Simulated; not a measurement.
Pd: geometry relaxation

Pd (Im-3m, 1 atom in the cell), computed with DFT PBEsol, scalar-relativistic, plane waves, PAW, no spin polarisation.

The structure derives from a Materials Project entry. Figures and captions count atoms from 1; the log counts them from 0 in places.

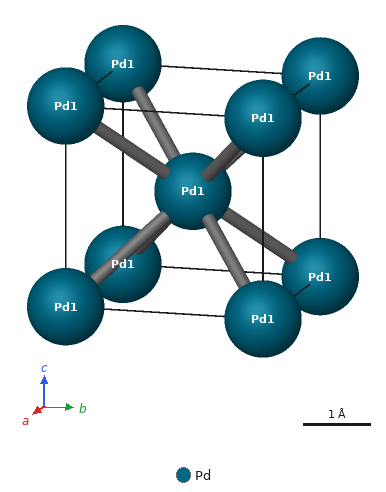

*The structure as given in the input (ball-and-stick view of the cell 2 times as large as that of the calculation, set on its symmetry axes, seen slightly off an axis; atoms are numbered from 1 in the order of the input).*

Near neighbours in the crystal (not all of them lie inside the picture): Pd has 8 Pd at 2.67 Å.

**Results in brief**

```tsv
quantity	value
outcome	converged
space group (tolerance 0.01 Å)	Im-3m (229)
electrons treated	18
free energy	−6906.5980 eV
Fermi energy	19.818 eV
gap on the k-point mesh	none (metallic)
pressure	0.00 GPa
final volume	14.66 Å³
largest force (length of the vector) at the end	under 0.001 eV/Å
final cell	a = 2.670 Å, b = 2.670 Å, c = 2.670 Å, α = 109.47°, β = 109.47°, γ = 109.47°
hardware	1 thread of Arm Neoverse N1, 90 GiB of memory available, shared host
wall time	16 s
peak memory	0.3 GiB
```

**The input**
```yaml
crystal:
  lattice:
    - [-1.5431983336, 1.5431983336, 1.5431983336]
    - [1.5431983336, -1.5431983336, 1.5431983336]
    - [1.5431983336, 1.5431983336, -1.5431983336]
  atoms:
    - { symbol: Pd, position: [0.0, 0.0, 0.0] }
basis:
  ecutwfc: 420
kpoints:
  mp_grid: { grid: [18, 18, 18] }
hamiltonian:
  xc: pbesol
scf:
  occupations: { method: gaussian, width: 0.1 }
output:
  forces: true
  stress: true
  eigenvalues: true
  write_density: true
  write_potential: true
  elf: true
  volumetric_format: npy
relax:
  adjacent_minimum: "off"
  f_tol: 0.005
  max_steps: 80
  cell: { stress_tol: 0.05 }
```

Launched with:
```bash
dft run input.yaml --threads 1 --pin off --max-ram 2560MiB --backend cpu --events-out ev --progress --plain --runs-dir out
```

**What the program printed**
```
Engine: dft, aarch64-unknown-linux-gnu
Pseudopotentials: kind: paw
Pseudopotential: Pd, paw, valence charge 18, recommended cutoff 420 eV (normal), Pd.paw
Functional definition: PBEsol
  exchange = pbesol_x
  correlation = pbesol_c
Crystal: 1 atoms, lattice volume = 14.700 Å³
Basis set: ecut = 420 eV, 321 PW (Γ), exchange–correlation on 36×36×36 points (8 copies of the dense FFT grid, shifted against one another)
Bands: 13, of which v1, the nominal top of the filled ones, is band 9 counted from 1 (8 counted from 0)
Symmetry: 48 space group operations
Space group: Im-3m (ITA 229), of the structure as read, at distance tolerance 2.4e-5 Å
k-points: 195 of 5832
Non-local potential: Pd, projectors of the file, l = 0: 2, l = 1: 2, l = 2: 2, l = 3: 1
PAW form: soft (Blöchl's): semilocal exchange-correlation on the pseudo side does not see the compensation charge
PAW frozen core: Pd, regenerated for the run's functional, and the local potential with it (the file was generated under x = pbe(κ = 0.804, μ = 0.2195149727645171), c = pbe(β = 0.06672455060314922))
PAW one-centre angular grid: Pd, 590 points (default); XC on 64 Gauss nodes
Initial density: superposition of atomic densities (neutral atoms: chi_scale 0, normalization atom), corrected by the library's trained network
Initial wavefunctions: pseudopotential atomic-orbital guess
Functional: x = pbesol(κ = 0.804, μ = 0.12345679012345678), c = pbesol(β = 0.046)
SCF iter   1: F=—  HF=-6906.600881 eV  |F-HF|=—  |Δ(HF+E_count)|=         —  Δρ=9.77e-3  dr2=1.05e-2  ethr=1.77e-3  ⟨swp⟩=5.0  Hψ=14560  notcnv=0
preconditioner: auto → none  [metal: Δε(μ)=0.024 eV  Ē_g=14.106 eV  σ=0.100 eV  W_gap=0.13  n_scr=0 (ndim 8)  ℏωp=30.6 eV  f_vac=0.000  D(μ)=1.18/eV (n_scr^D=12)]
SCF iter   2: F=—  HF=-6906.598574 eV  |F-HF|=—  |Δ(HF+E_count)|=   2.31e-3  Δρ=4.67e-3  dr2=2.12e-3  ethr=5.84e-5  ⟨swp⟩=2.6  Hψ=5579  notcnv=0
SCF iter   3: F=—  HF=-6906.597947 eV  |F-HF|=—  |Δ(HF+E_count)|=   6.27e-4  Δρ=1.67e-3  dr2=6.15e-5  ethr=1.18e-5  ⟨swp⟩=2.1  Hψ=3477  notcnv=0
SCF iter   4: F=—  HF=-6906.597971 eV  |F-HF|=—  |Δ(HF+E_count)|=   2.36e-5  Δρ=7.31e-5  dr2=2.14e-7  ethr=3.42e-7  ⟨swp⟩=1.4  Hψ=2743  notcnv=0
iter 5 did not close the SCF: its close was put off for the readings that it lacked (scf_convergence_deferred on its scf_iter line)
SCF iter   5: F=-6906.597971 eV  HF=-6906.597971 eV  |F-HF|=6.19e-9  |Δ(HF+E_count)|=   1.69e-7  Δρ=2.01e-5  dr2=1.76e-8  ethr=1.19e-9  ⟨swp⟩=2.5  Hψ=4201  notcnv=0
SCF iter   6: F=-6906.597971 eV  HF=-6906.597971 eV  |F-HF|=5.28e-11  |Δ(HF+E_count)|=   6.97e-9  Δρ=1.19e-6  dr2=7.44e-11  ethr=9.76e-11  ⟨swp⟩=4.3  Hψ=12006  notcnv=0
the search or the solves at the SCF's close seem to have found levels that the self-consistency loop had missed (the run counts 1). By its estimate they hold under 1e-12 electrons; where the run keeps them, the occupations were computed again with them
SCF 1 converged in 6 iterations: F = -6906.597971 eV  dr2 = 7.44e-11
  greatest PAW one-centre occupation: 0.999 electrons in one spin orbital (limit 2), on the Pd atom at site 0 (counted from 0), in its partial waves of l = 0
relax step   1: F+E_penalty+E_count = -6906.59797089 eV  Δ(F+E_penalty+E_count) = +0.000e0 eV  max|allowed force component| = 0.000e0 eV/Å  Δτ_max = 0.0000 Å  P = -0.537 GPa  Ω = 14.700 Å³  (6 SCF iters, dr2 threshold 1.00e-7 eV, accepted)
Crystal: 1 atoms, lattice volume = 14.633 Å³
Initial density: handed on by an earlier stage of this run
Initial wavefunctions: those handed on with the density
iter 1 solved again at ethr=1.16e-7 eV; its pass at ethr=3.10e-3 eV (dr2=2.08e-5 eV) is discarded
SCF iter   1: F=—  HF=-6906.598030 eV  |F-HF|=—  |Δ(HF+E_count)|=         —  Δρ=4.51e-4  dr2=2.46e-5  ethr=1.16e-7  ⟨swp⟩=2.1  Hψ=16325  notcnv=0
preconditioner: auto → none  [metal: Δε(μ)=0.023 eV  Ē_g=14.191 eV  σ=0.100 eV  W_gap=0.13  n_scr=0 (ndim 8)  ℏωp=30.7 eV  f_vac=0.000  D(μ)=1.18/eV (n_scr^D=12)]
SCF iter   2: F=—  HF=-6906.598026 eV  |F-HF|=—  |Δ(HF+E_count)|=   4.26e-6  Δρ=2.67e-4  dr2=4.40e-6  ethr=1.16e-7  ⟨swp⟩=2.0  Hψ=3479  notcnv=0
SCF iter   3: F=—  HF=-6906.598025 eV  |F-HF|=—  |Δ(HF+E_count)|=   1.01e-6  Δρ=1.00e-4  dr2=7.65e-7  ethr=2.44e-8  ⟨swp⟩=2.5  Hψ=3897  notcnv=0
SCF iter   4: F=—  HF=-6906.598024 eV  |F-HF|=—  |Δ(HF+E_count)|=   7.89e-8  Δρ=3.81e-5  dr2=1.05e-7  ethr=4.25e-9  ⟨swp⟩=1.0  Hψ=2535  notcnv=0
SCF iter   5: F=-6906.598024 eV  HF=-6906.598024 eV  |F-HF|=7.54e-10  |Δ(HF+E_count)|=   9.95e-9  Δρ=7.38e-6  dr2=3.89e-9  ethr=5.56e-10  ⟨swp⟩=6.0  Hψ=11312  notcnv=0
SCF 2 converged in 5 iterations: F = -6906.598024 eV  dr2 = 3.89e-9
relax step   2: F+E_penalty+E_count = -6906.59802443 eV  Δ(F+E_penalty+E_count) = -5.354e-5 eV  max|allowed force component| = 0.000e0 eV/Å  Δτ_max = 0.0000 Å  P = +0.379 GPa  Ω = 14.633 Å³  energy of the carried Pulay correction = +1.930e-5 eV  (5 SCF iters, dr2 threshold 1.00e-7 eV, accepted)
Crystal: 1 atoms, lattice volume = 14.661 Å³
iter 1 solved again at ethr=1.80e-8 eV; its pass at ethr=3.10e-3 eV (dr2=3.23e-6 eV) is discarded
SCF iter   1: F=—  HF=-6906.598050 eV  |F-HF|=—  |Δ(HF+E_count)|=         —  Δρ=1.80e-4  dr2=3.98e-6  ethr=1.80e-8  ⟨swp⟩=2.0  Hψ=16357  notcnv=0
preconditioner: auto → none  [metal: Δε(μ)=0.023 eV  Ē_g=14.174 eV  σ=0.100 eV  W_gap=0.13  n_scr=0 (ndim 8)  ℏωp=30.7 eV  f_vac=0.000  D(μ)=1.18/eV (n_scr^D=12)]
SCF iter   2: F=—  HF=-6906.598049 eV  |F-HF|=—  |Δ(HF+E_count)|=   3.45e-7  Δρ=1.07e-4  dr2=7.13e-7  ethr=1.80e-8  ⟨swp⟩=2.0  Hψ=3486  notcnv=0
SCF iter   3: F=—  HF=-6906.598049 eV  |F-HF|=—  |Δ(HF+E_count)|=   1.68e-7  Δρ=4.00e-5  dr2=1.21e-7  ethr=3.96e-9  ⟨swp⟩=2.5  Hψ=3873  notcnv=0
SCF iter   4: F=-6906.598049 eV  HF=-6906.598049 eV  |F-HF|=2.64e-9  |Δ(HF+E_count)|=   1.31e-8  Δρ=1.37e-5  dr2=1.34e-8  ethr=5.56e-10  ⟨swp⟩=6.0  Hψ=11269  notcnv=0
SCF 3 converged in 4 iterations: F = -6906.598049 eV  dr2 = 1.34e-8
relax step   3: F+E_penalty+E_count = -6906.59804910 eV  Δ(F+E_penalty+E_count) = -2.468e-5 eV  max|allowed force component| = 0.000e0 eV/Å  Δτ_max = 0.0000 Å  P = -0.003 GPa  Ω = 14.661 Å³  energy of the carried Pulay correction = +1.132e-5 eV  (4 SCF iters, dr2 threshold 1.00e-7 eV, accepted)
Initial wavefunctions: pseudopotential atomic-orbital guess (no wavefunctions were taken with the density)
iter 1 solved again at ethr=7.53e-9 eV; its pass at ethr=3.10e-3 eV (dr2=1.36e-6 eV) is discarded
SCF iter   1: F=—  HF=-6906.598036 eV  |F-HF|=—  |Δ(HF+E_count)|=         —  Δρ=1.31e-5  dr2=1.24e-8  ethr=7.53e-9  ⟨swp⟩=2.9  Hψ=21046  notcnv=0
preconditioner: auto → none  [metal: Δε(μ)=0.023 eV  Ē_g=14.173 eV  σ=0.100 eV  W_gap=0.13  n_scr=0 (ndim 8)  ℏωp=30.7 eV  f_vac=0.000  D(μ)=1.18/eV (n_scr^D=12)]
SCF iter   2: F=—  HF=-6906.598036 eV  |F-HF|=—  |Δ(HF+E_count)|=   4.12e-7  Δρ=7.84e-6  dr2=2.95e-9  ethr=6.89e-11  ⟨swp⟩=2.6  Hψ=3981  notcnv=0
SCF iter   3: F=—  HF=-6906.598036 eV  |F-HF|=—  |Δ(HF+E_count)|=  5.03e-10  Δρ=2.78e-6  dr2=8.35e-10  ethr=1.64e-11  ⟨swp⟩=2.6  Hψ=3992  notcnv=0
SCF iter   4: F=-6906.598036 eV  HF=-6906.598036 eV  |F-HF|=9.09e-13  |Δ(HF+E_count)|=  4.46e-11  Δρ=1.76e-7  dr2=1.05e-12  ethr=1.00e-12  ⟨swp⟩=4.1  Hψ=10866  notcnv=0
SCF 4 converged in 4 iterations: F = -6906.598036 eV  dr2 = 1.05e-12
relax step   4: F+E_penalty+E_count = -6906.59803607 eV  Δ(F+E_penalty+E_count) = +1.304e-5 eV  max|allowed force component| = 0.000e0 eV/Å  Δτ_max = 0.0000 Å  P = -0.001 GPa  Ω = 14.661 Å³  stress off target by 5.13e-4 GPa  SCF on the basis re-selected at this cell (its energy is not comparable with the rows above)  (4 SCF iters)
```

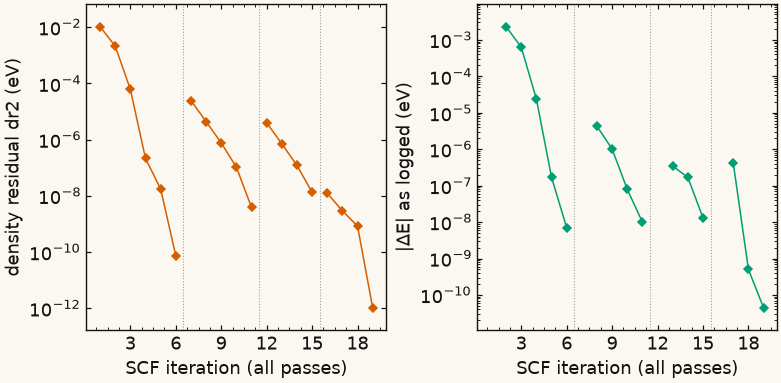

*Convergence of the self-consistent field: density residual dr2 and size of the energy change against the SCF iteration. The dotted lines part the SCF passes of the relaxation: geometry steps, rejected trials and re-solves on a re-selected basis.*

The passes take 6, 5, 4 and 4 iterations.

```
basis re-selected at this cell: Δ(F+E_penalty+E_count) = +1.304e-5 eV, ΔP = +0.002 GPa vs the last step (what re-selecting the basis moved, of the pressure what is left beyond the Pulay correction that the steps carried, after the strain that the cell walked since its last selection, with what the two solves' SCF thresholds leave and, on support functions, any second-order correction that the steps lacked; it is no measure of the basis error at this ecutwfc). This SCF's stress stands 5.13e-4 GPa from its target on what of the cell is left free (relax.cell.stress_tol is 5.00e-2 GPa) and its largest allowed force component is 0.00e0 eV/Å (relax.f_tol is 5.00e-3 eV/Å): within both
SCF converged after 4 iterations
Free energy (F): -6906.598036 eV
Harris-Foulkes:  -6906.598036 eV  (|F-HF|=9.09e-13)
Internal energy: -6906.592144 eV  (E = F + TS)
E sigma→0 (E₀):  -6906.595090 eV
Entropy (-TS):   -0.005892 eV (-5.892 meV/atom)
Fermi energy:    19.818418 eV
--- Per-component energies (eV) ---
  E_band       = -136.100290
  E_kinetic    = 513.821313
  E_local      = -1740.413219  (includes V_loc(G=0)·N_el)
  E_nonlocal   = 219.374461
  E_hartree    = 706.062023
  E_xc         = -167.752002
  E_vxc        = -211.266090  (∫ρ·V_xc dr)
  E_paw        = -3684.925064  (= ΣΔE_a)
  E_vpaw       = -329.740999  (= ΣTr[D̂ρ^β])
  E_aug_tail   = 0.000186  (compensation charges beyond the density's cutoff)
  E_ewald      = -2753.062366
  E_core_change = 0.302524  (= ΣΔE_core)
  E_smearing   = -0.005892  (= −TS)
  E_closure    = 0.000000  (closes the sum)
  Σ components = -6906.598036   (vs F -6906.598036, Δ=0.00e0)
--- Forces (eV/Å), atoms counted from 1 ---
  atom   1  Pd     0.00000000    -0.00000000     0.00000000
  max |Σ_I F_I| component: 1.31e-31 eV/Å
--- Stress (GPa, compression-positive) ---
       -0.000513      -0.000000      -0.000000
       -0.000000      -0.000513      -0.000000
       -0.000000      -0.000000      -0.000513
  P = ⅓ Tr σ = -0.0005 GPa (-0.005 kbar)
--- Band table (eV; the first three rows and the last of 195) ---
  k-point 0: bands = ["-64.2340", "-29.7415", "-29.7415", "-29.7415", "12.5262", "16.8036", "16.8036", "16.8036", "18.8477", "18.8477", "38.9165", "38.9165", "38.9165"]
  k-point 1: bands = ["-64.2322", "-29.7548", "-29.7460", "-29.7414", "12.6464", "16.7621", "16.8051", "16.8898", "18.7977", "18.8507", "38.8767", "38.9440", "39.0654"]
  k-point 2: bands = ["-64.2268", "-29.7932", "-29.7592", "-29.7412", "12.9938", "16.6443", "16.8064", "17.1434", "18.6767", "18.8608", "38.6150", "38.9326", "39.4941"]
  k-point 194: bands = ["-64.1246", "-30.0606", "-30.0606", "-30.0606", "14.4797", "14.4797", "20.0438", "20.0438", "20.0438", "28.9821", "28.9821", "28.9821", "37.4464"]
--- Relaxed structure (3 steps of the walk, 3 accepted, 1 SCFs on fresh bases) ---
  F+E_penalty+E_count = -6906.59803607 eV   max|allowed force component| = 0.000e0 eV/Å   (the final SCF, on the basis selected at the relaxed cell)
  cell:  # Å, volume = 14.6606 Å³
    - [-1.5418093840841645, 1.5418093840841645, 1.5418093840841645]
    - [1.5418093840841645, -1.5418093840841645, 1.5418093840841645]
    - [1.5418093840841645, 1.5418093840841645, -1.5418093840841645]
  atoms:
    - { symbol: Pd, position: [0.0, 0.0, 0.0] }
```

**Trajectory as extended XYZ (Å, eV, eV/Å), 4 frames, from step=1 to step=4**
```
1
Lattice="-1.5432 1.5432 1.5432 1.5432 -1.5432 1.5432 1.5432 1.5432 -1.5432" Properties=species:S:1:pos:R:3:forces:R:3 step=1 energy=-6906.59797 pressure_GPa=-0.54
Pd    0.0000    0.0000    0.0000    0.0000   0.0000   0.0000
1
Lattice="-1.5408 1.5408 1.5408 1.5408 -1.5408 1.5408 1.5408 1.5408 -1.5408" Properties=species:S:1:pos:R:3:forces:R:3 step=2 energy=-6906.59802 pressure_GPa=0.38
Pd    0.0000    0.0000    0.0000    0.0000   0.0000   0.0000
1
Lattice="-1.5418 1.5418 1.5418 1.5418 -1.5418 1.5418 1.5418 1.5418 -1.5418" Properties=species:S:1:pos:R:3:forces:R:3 step=3 energy=-6906.59805 pressure_GPa=-0.00
Pd    0.0000    0.0000    0.0000    0.0000   0.0000   0.0000
1
Lattice="-1.5418 1.5418 1.5418 1.5418 -1.5418 1.5418 1.5418 1.5418 -1.5418" Properties=species:S:1:pos:R:3:forces:R:3 step=4 energy=-6906.59804 pressure_GPa=-0.00
Pd    0.0000    0.0000    0.0000    0.0000   0.0000   0.0000
```

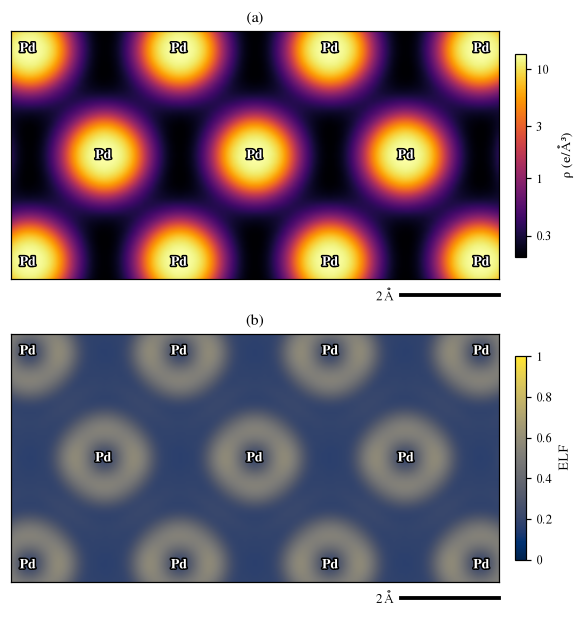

*(a) valence pseudo-density; (b) ELF on the (11̄0) plane of the conventional cell.*

The plane passes through Pd nuclei. Pd–Pd (2.67 Å): ρ is about 0.34 e/Å³ halfway; the ELF is about 0.20 at the midpoint; no localised pair between them. Away from the nuclei the density in this plane falls to 0.19 e/Å³ at its lowest. The strong features right at Pd lie inside the PAW spheres (semicore, d or f shells) and say nothing about bonding. The fields are those of the smooth PAW valence density.

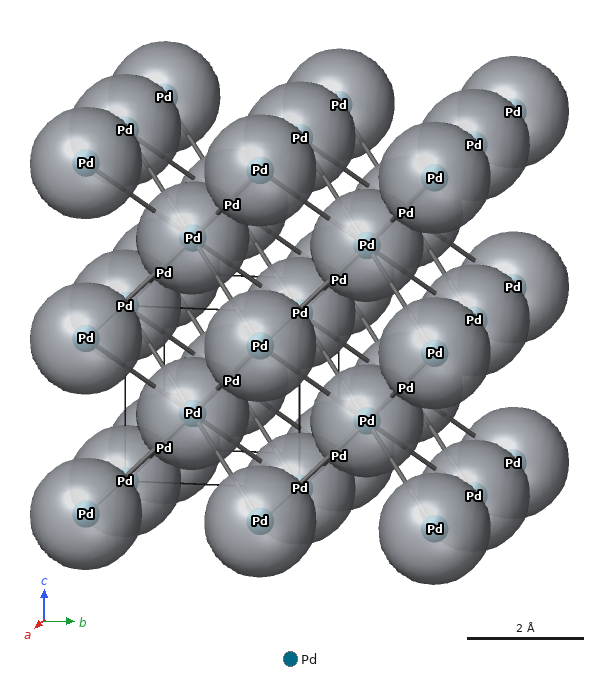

*Isosurface of the valence pseudo-density at 0.8 e/Å³ (grey), seen slightly off an axis. Sticks mark near contacts. The outline is the cell set on symmetry axes.*

At this value the density breaks into separate islands; it holds about 80 % of the electrons treated as valence (semicore included). It is pinched off along the Pd–Pd (2.67 Å) contacts. On the grid the lowest density along these lines, outside the cores, is 0.34 e/Å³ (Pd–Pd, 2.67 Å).
